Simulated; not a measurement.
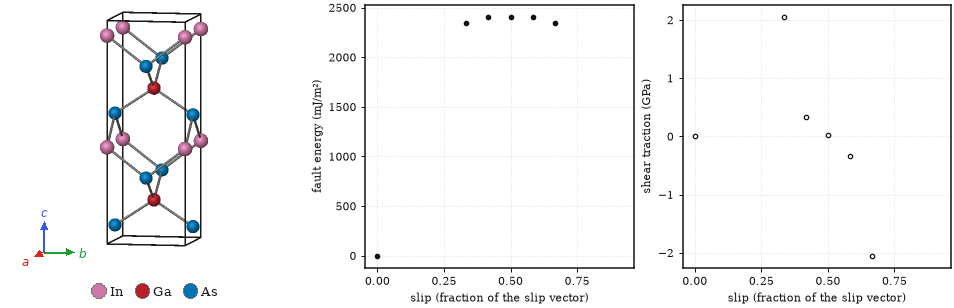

Plotted: fault energy and shear traction against slip for InGaAs₂, space group P-4m2 (No. 115). The cell is drawn beside the plot.

Starting cell:
```
CELL_PARAMETERS angstrom
-4.22500 0.00000 0.00000
0.00000 -4.22500 0.00000
0.00000 0.00000 11.92430
ATOMIC_POSITIONS crystal
In 0.00000 0.00000 0.93290
In 0.00000 0.00000 0.43290
Ga 0.50000 0.50000 0.68290
Ga 0.50000 0.50000 0.18290
As 0.50000 0.00000 0.06714
As 0.50000 0.00000 0.56714
As 0.00000 0.50000 0.79866
As 0.00000 0.50000 0.29866
```

Method: rigid slide of a crystal across a plane by tilting cell vector c, one fault a cell, unrelaxed, by plane-wave density functional theory with PAW datasets, free energies less that of the undisturbed cell; scalar-relativistic. Level: r2SCAN, no spin polarisation.

```
          setting                                        value
      wave cutoff                                       500 eV
           k mesh                                        8×8×3
      occupations                                     Gaussian
   smearing width                                      0.03 eV
          k shift                       (0, 0, 0) (mesh steps)
            start                                     as given
height of the cut                0 (fraction of cell vector c)
      slip vector  (1, -1) (multiples of cell vectors a and b)
```

The points at slip 0.5833, 0.6667, 0.75, 0.8333 and 0.9167 follow from computed ones by symmetry.

The points at slip 0.0833, 0.1667, 0.2500, 0.7500, 0.8333 and 0.9167 are left out of the plot. What values does the calculation give there?

```tsv
slip (fraction of the slip vector)	fault energy (mJ/m²)	shear traction (GPa)
0.0833	398.3	15.05
0.1667	1311.6	19.06
0.2500	2071.4	10.22
0.7500	2071.4	-10.22
0.8333	1311.6	-19.06
0.9167	398.3	-15.05
```

Limits of the calculation: narrow smearing for a metal; odd k mesh can miss points on the zone edge; reference crystal is not relaxed.

Timing: 7 of the runs behind this (r2SCAN single point; inputs of 8 atoms) needed 32 to 91 s of wall time each (median 83 s), on 2 threads of Intel Xeon Platinum 8488C (Sapphire Rapids). Launch command: `dft run input.yaml --threads 2 --pin off --max-ram 5120MiB --backend cpu --events-out ev --progress --plain --runs-dir out`. The hosts were shared, so the times are rough. The program was a development build.
